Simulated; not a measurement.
## Energy of Ni along a strain of the cell

System: Ni (Fmmm, 1 atom in the cell).
Method: DFT PBE, scalar-relativistic, plane waves, PAW, spin-polarised.

The 6 runs differ only in the geometry, by a strain of the cell at fixed fractional positions. Against run 3, the strain is εxx = −0.48 η, εyy = −0.45 η and εzz = η. The structure derives from an entry of the Crystallography Open Database.

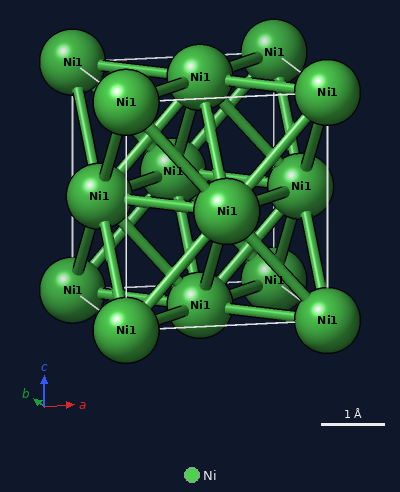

Figure 1. The structure of run 3 (ball-and-stick view of the cell 4 times as large as that of the calculation, set on its symmetry axes, seen slightly off an axis; atoms are numbered from 1 in the order of the input).

## Input of run 3
```yaml
crystal:
  lattice:
    - [0.0, 1.8675800085, 1.6710944787]
    - [1.7384659719, 0.0, 1.6710944787]
    - [1.7384659719, 1.8675800085, 0.0]
  atoms:
    - { symbol: Ni, position: [0.0, 0.0, 0.0], spin: 0.75 }
basis:
  ecutwfc: 520.0
kpoints:
  mp_grid: { grid: [22, 22, 22] }
hamiltonian:
  xc: pbe
scf:
  occupations: { method: gaussian, width: 0.15 }
output:
  forces: true
  stress: true
  eigenvalues: true
  populations: true
magnetization:
  spin_polarized: true
```

Command:
```bash
dft run input.yaml --threads 1 --pin off --max-ram 2048MiB --backend cpu --events-out ev --progress --plain --runs-dir out
```

Lattice vectors (Å) and fractional positions of run 3:
```
   0.000000    1.867580    1.671094
   1.738466    0.000000    1.671094
   1.738466    1.867580    0.000000
Ni  0.000000  0.000000  0.000000
```

Run 2 differs from it as follows:
```diff
-    - [0.0, 1.8675800085, 1.6710944787]
-    - [1.7384659719, 0.0, 1.6710944787]
-    - [1.7384659719, 1.8675800085, 0.0]
+    - [0.0, 1.911556179, 1.5831421377]
+    - [1.7824421424, 0.0, 1.5831421377]
+    - [1.7824421424, 1.911556179, 0.0]
```

## Results, with one run withheld

```csv
run,strain parameter η (%),"free energy per atom, from the lowest run given (meV)",pressure (GPa)
1,−10.5263,93.40,6.27
2,−5.2632,?,?
3,0.0000,17.10,1.51
4,5.2632,0.00,0.72
5,10.5263,13.10,1.39
6,21.0526,161.83,8.33
```

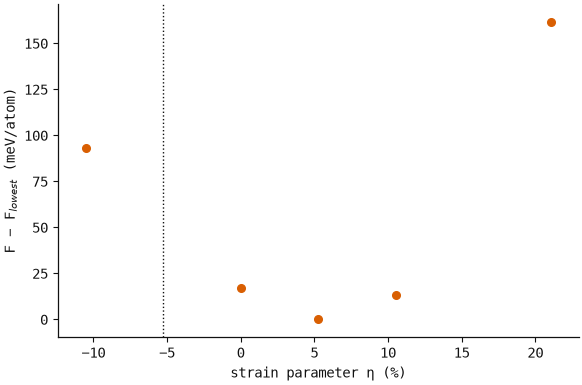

Figure 2. Free energy per atom of the runs given; the dotted line marks run 2.

What should run 2 give?

A cubic polynomial in the coordinate, fitted to the 5 runs given, misses them by at most 0.63 meV per atom. With x = η − 5.2632, it reads F = 0.63122 − 0.69832 x + 0.50951 x² + 0.011493 x³ (meV per atom). At run 2 it gives 51.03 meV per atom, and the run itself gives 52.79. The fit has its minimum at η = 5.9333 %.

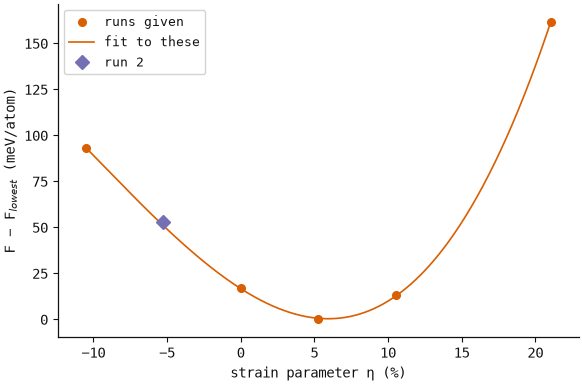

Figure 3. The fit and the withheld run.

## Output, shortened to warnings, some set-up lines, iterations and results (run 2)
```
Basis set: ecut = 520 eV, 289 PW (Γ), exchange–correlation on 40×36×40 points (8 copies of the dense FFT grid, shifted against one another)
Symmetry: 8 space group operations
k-points: 1530 of 10648
Initial density: superposition of atomic densities (chi_scale 0.1, normalization cell)
[...]
SCF iter   1: F=—  HF=-5838.887807 eV  |F-HF|=—  |Δ(HF+E_count)|=         —  Δρ=8.13e-2 (↑1.99e-2 ↓8.13e-2)  dr2=6.56e-1  dr2_m=9.91e-2  M=0.809 μB ∫|m|=0.858 μB  β_m=0.30  …
SCF iter   2: F=—  HF=-5838.772071 eV  |F-HF|=—  |Δ(HF+E_count)|=   1.16e-1  Δρ=4.74e-2 (↑4.74e-2 ↓2.90e-2)  dr2=2.85e-1  dr2_m=1.21e-2  M=0.722 μB ∫|m|=0.777 μB  β_m=0.25  …
SCF iter   3: F=—  HF=-5838.974599 eV  |F-HF|=—  |Δ(HF+E_count)|=   2.03e-1  Δρ=2.22e-2 (↑2.22e-2 ↓1.00e-2)  dr2=2.86e-2  dr2_m=1.10e-2  M=0.727 μB ∫|m|=0.785 μB  β_m=0.62  …
SCF iter   4: F=—  HF=-5839.585622 eV  |F-HF|=—  |Δ(HF+E_count)|=   6.11e-1  Δρ=2.65e-2 (↑1.29e-2 ↓2.65e-2)  dr2=9.36e-2  dr2_m=6.04e-3  M=0.646 μB ∫|m|=0.721 μB  β_m=0.81  …
SCF iter   5: F=—  HF=-5839.664602 eV  |F-HF|=—  |Δ(HF+E_count)|=   7.90e-2  Δρ=1.42e-2 (↑7.23e-3 ↓1.42e-2)  dr2=2.76e-2  dr2_m=1.49e-3  M=0.618 μB ∫|m|=0.697 μB  β_m=0.90  …
SCF iter   6: F=—  HF=-5839.668523 eV  |F-HF|=—  |Δ(HF+E_count)|=   3.92e-3  Δρ=1.04e-3 (↑2.84e-4 ↓1.04e-3)  dr2=9.20e-5  dr2_m=2.11e-5  M=0.609 μB ∫|m|=0.690 μB  β_m=0.95  …
SCF iter   7: F=—  HF=-5839.668538 eV  |F-HF|=—  |Δ(HF+E_count)|=   1.45e-5  Δρ=8.40e-5 (↑8.16e-5 ↓8.40e-5)  dr2=1.01e-6  dr2_m=1.00e-7  M=0.608 μB ∫|m|=0.689 μB  β_m=0.97  …
SCF iter   8: F=—  HF=-5839.668538 eV  |F-HF|=—  |Δ(HF+E_count)|=   1.97e-7  Δρ=7.68e-5 (↑4.24e-5 ↓7.68e-5)  dr2=8.83e-7  dr2_m=3.87e-8  M=0.608 μB ∫|m|=0.689 μB  β_m=0.96  …
SCF iter   9: F=—  HF=-5839.668538 eV  |F-HF|=—  |Δ(HF+E_count)|=   4.98e-8  Δρ=7.34e-6 (↑3.81e-6 ↓7.34e-6)  dr2=7.96e-9  dr2_m=5.36e-10  M=0.608 μB ∫|m|=0.689 μB  β_m=0.98  …
SCF iter  10: F=-5839.668538 eV  HF=-5839.668538 eV  |F-HF|=1.75e-9  |Δ(HF+E_count)|=  4.01e-10  Δρ=3.97e-6 (↑2.04e-6 ↓3.97e-6)  dr2=2.15e-9  dr2_m=1.17e-10  M=0.608 μB …
SCF 1 converged in 10 iterations: F = -5839.668538 eV  dr2 = 2.15e-9
SCF converged after 10 iterations
Magnetization: 0.6084 μB (9.3042 up, 8.6958 down)
Absolute magnetization: 0.6898 μB (∫|ρ↑−ρ↓|, with the PAW one-centre terms)
Spin contamination: 0.0064 ħ² per cell (⟨S²⟩ above its minimum at these occupations)
Per-site moments (μB) at R_I (Å): [(0.646062807170506, 0.983398530914484)]
Free energy (F): -5839.668538 eV
Harris-Foulkes:  -5839.668538 eV  (|F-HF|=1.75e-9)
Internal energy: -5839.648046 eV  (E = F + TS)
E sigma→0 (E₀):  -5839.658292 eV
Entropy (-TS):   -0.020492 eV (-20.492 meV/atom)
Fermi energy:    18.330837 eV
--- Per-component energies (eV) ---
  E_band       = -280.740213
  E_kinetic    = 282.402684
  E_local      = -3426.492211  (includes V_loc(G=0)·N_el)
  E_nonlocal   = 636.487188
  E_hartree    = 1431.337639
  E_xc         = -84.849588
  E_vxc        = -109.418337  (∫ρ·V_xc dr)
  E_paw        = -1630.332406  (= ΣΔE_a)
  E_vpaw       = -526.391522  (= ΣTr[D̂ρ^β])
  E_aug_tail   = 0.000232  (compensation charges beyond the density's cutoff)
  E_ewald      = -3048.201584
  E_smearing   = -0.020492  (= −TS)
  E_closure    = 0.000000  (closes the sum)
  Σ components = -5839.668538   (vs F -5839.668538, Δ=0.00e0)
--- Forces (eV/Å), atoms counted from 1 ---
  atom   1  Ni     0.00000000     0.00000000     0.00000000
  max |Σ_I F_I| component: 2.47e-32 eV/Å
--- Stress (GPa, compression-positive) ---
        7.313389       0.000000       0.000000
        0.000000      -7.774932       0.000000
        0.000000       0.000000      10.884261
  P = ⅓ Tr σ = 3.4742 GPa (34.742 kbar)
--- Löwdin populations: 1 site ---
  site symbol       q [e]    m [muB]
     0     Ni     17.7786     0.6365
  spilling = 0.012302 (of n_electrons = 18.000000)
```

Timing: 6 timed runs behind this (PBE single point) took 30 to 35 s of wall time each (median 33 s), on one thread of Intel Xeon 6975P-C (Granite Rapids). The hosts were shared, and the program was a development build.
